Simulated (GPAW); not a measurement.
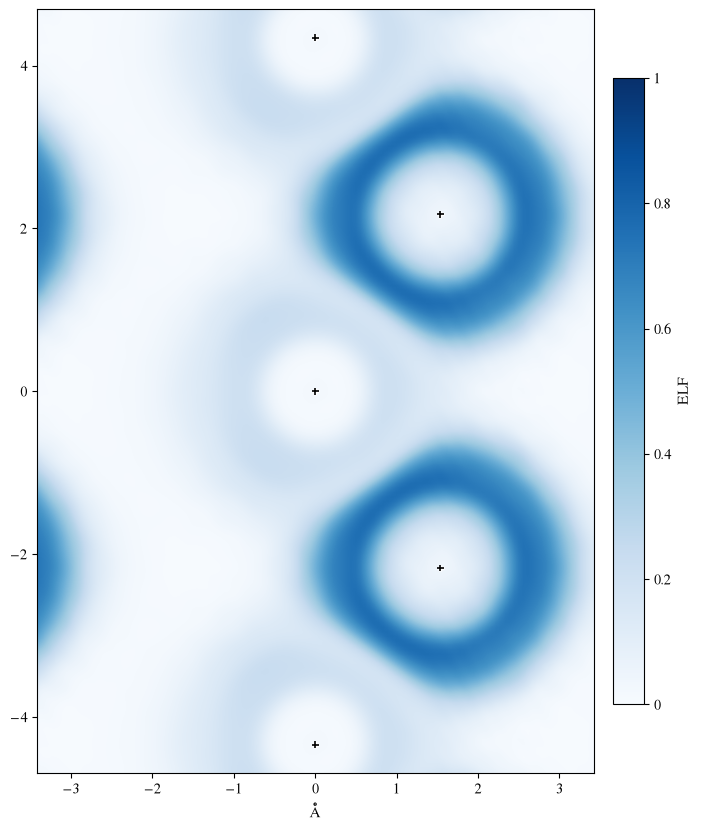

The electron localisation function on a plane through atoms (crosses mark nuclei in the plane).

Computed with Kohn-Sham DFT of a periodic cell, PBE, GPAW PAW data sets (gpaw-data 1.2.1) in GPAW 26.7.0.

Candidates:
A. Rh, a = 3.80 Å, b = 3.80 Å, c = 3.80 Å, α = 90.00°, β = 90.00°, γ = 90.00°. Space group Fm-3m; computed pressure about 9 GPa in this cell.
B. Te, a = 4.45 Å, b = 4.45 Å, c = 5.92 Å, α = 90.00°, β = 90.00°, γ = 120.00°. Space group P3₁21.
C. CdSe, a = 6.14 Å, b = 6.14 Å, c = 6.14 Å, α = 90.00°, β = 90.00°, γ = 90.00°. Space group F-43m; a cell that goes back to a database of computed crystals (as listed there, or changed since), not necessarily the ambient phase.

**Which candidate gave the map?**

Candidate C: CdSe on the (011) plane of the conventional cell, which holds Cd and Se. Cd–Se (2.66 Å): the ELF is about 0.40 at the midpoint and 0.20 at its lowest between the atoms.

Cost: 3 timed runs behind this (PBE single point) took 8 s to 1.8 min of wall time each, on one thread of Intel Xeon Platinum 8259CL (Skylake/Cascade Lake) or Intel Xeon Platinum 8488C (Sapphire Rapids). The hosts were shared with other jobs, which can slow a run.
